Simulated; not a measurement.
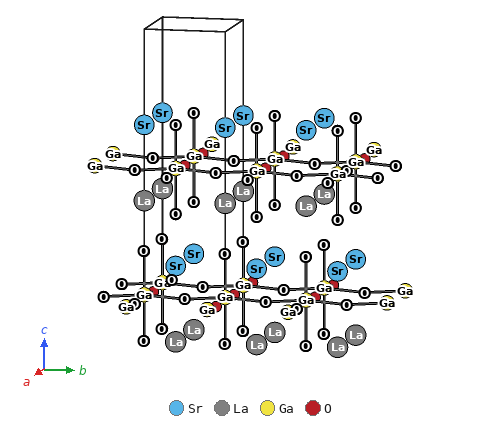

SrLaGaO4 (space group I4mm, No. 107): coordinates from a relaxation with the program, DFT, LDA, plane waves, PAW.

Bonds are taken as Ga–O below 2.4 Å; La and Sr are left out of the net, as the electropositive filling of the structure. The graph is simplified in the usual way: terminal and isolated atoms are pruned, two-connected atoms become edges.

What kind of net remains, and which atoms are its nodes?

Answer. A uninodal 4-connected, two-periodic (layers) net: Ga is a 4-connected node. O(4b) becomes part of the edges. O(2a) drops out.

Which named net is it?

Answer. It is the sql net, known from the square lattice.

How do the layers lie?

Answer. The layers lie parallel to (001).

Give the first six terms of the coordination sequence (nodes one, two, three … edges away).

Answer. Ga: 4, 8, 12, 16, 20, 24.

How many nodes does the smallest cycle have?

Answer. Four.

The simplified net, drawn on the atoms' positions. Nodes are coloured by element. One layer is drawn. Short stubs are edges that leave the cut-out.

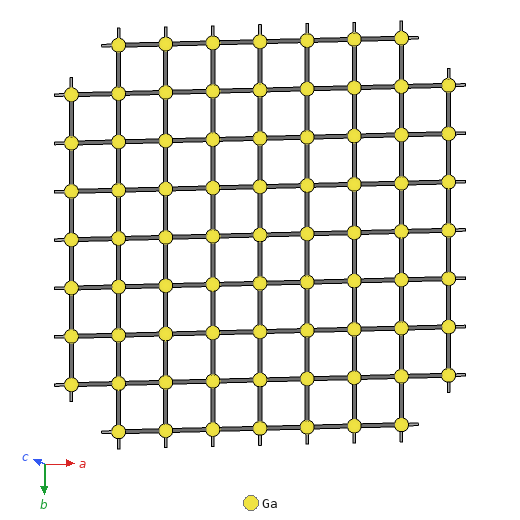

The LDA relaxation behind this (7 atoms in its input) took 93 s of wall time on 2 threads of AMD EPYC 7R13 (Zen 3), with a peak memory of 0.62 GiB. Command: `dft run input.yaml --threads 2 --pin off --max-ram 29491MiB --backend cpu --events-out ev --progress --plain --runs-dir out`. The host was shared, and the program was a development build.
